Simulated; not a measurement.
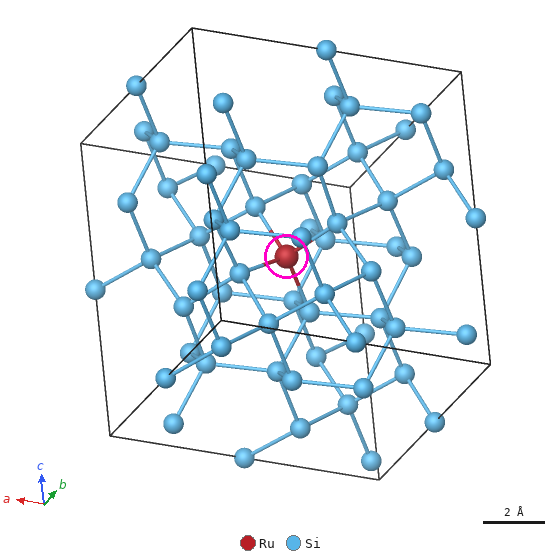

A ball-and-stick rendering, viewed from a general direction. The frame is the supercell; atoms at its boundary are shown with their periodic copies. The host is Si, in a cell of 48 sites, and the cell carries a charge of -1. A ring marks the defect's site.

What kind of defect was put in?

Ruthenium on a silicon site (a substitutional impurity). It is bonded to four Si in a distorted tetrahedral arrangement at about 2.3 Å.

Theory: DFT PBE, scalar-relativistic, plane waves, PAW. Numerical settings: plane-wave cutoff 420 eV, 2×2×2 k-points, Gaussian smearing of 0.02 eV, collinear spins.

Is there a net spin in the supercell?

Yes, a net moment of 0.5 μB per cell in this solution, though bands are partly filled on the k-mesh, so it needn't be a moment of the defect.

The atoms were relaxed in the host's cell with the program, DFT PBE, scalar-relativistic, plane waves, PAW.

Time and hardware: the PBE relaxation behind this (48 atoms in its input) took 5 min on 4 threads of Arm Neoverse V1, with a peak memory of 3 GiB. The machine was shared with other jobs. The program was a development build.
